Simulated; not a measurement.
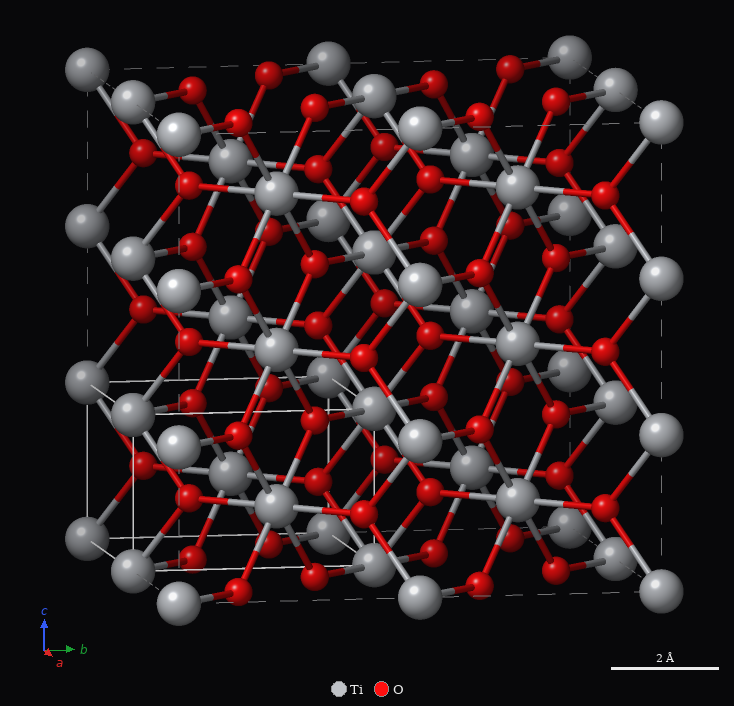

An orthographic ball-and-stick view of the structure, slightly off an axis. Solid lines give the conventional unit cell, repeated here 2×2×3 times.

TiO2, space group P4_2/mnm (No. 136), a = 4.60 Å, b = 4.60 Å, c = 2.95 Å, α = 90.00°, β = 90.00°, γ = 90.00°.

All computed values are from DFT, PBE, plane waves, PAW. Settings: an energy cutoff of 420 eV, k-points about 0.24 Å⁻¹ apart, Fermi-Dirac smearing of 0.02 eV, no spin polarisation.

Does it come out as a metal, or with a gap?

Answer. A semiconductor at this level, with a gap of 1.89 eV, direct.

Give the pressure and its sign.

Answer. The computed pressure is 5.2 GPa (compressed: it would expand).

The structure comes from a structure listed in the Materials Project. Earlier steps of the study, as a rule a relaxation of our own, may have changed the cell and positions, so they can lie some per cent off the listed ones. It was run through an electronic-structure code as a DFT input.

At this level of theory the run's own cell isn't at rest (compressed, at 5 GPa), so its distances can differ from those at equilibrium, the more so the softer the solid.

The PBE band structure behind this (12 atoms in its input) took 5.1 s of wall time on one NVIDIA H100 GPU, with 2 threads of AMD EPYC 7R13 (Zen 3). The host was shared, and the program was a development build.
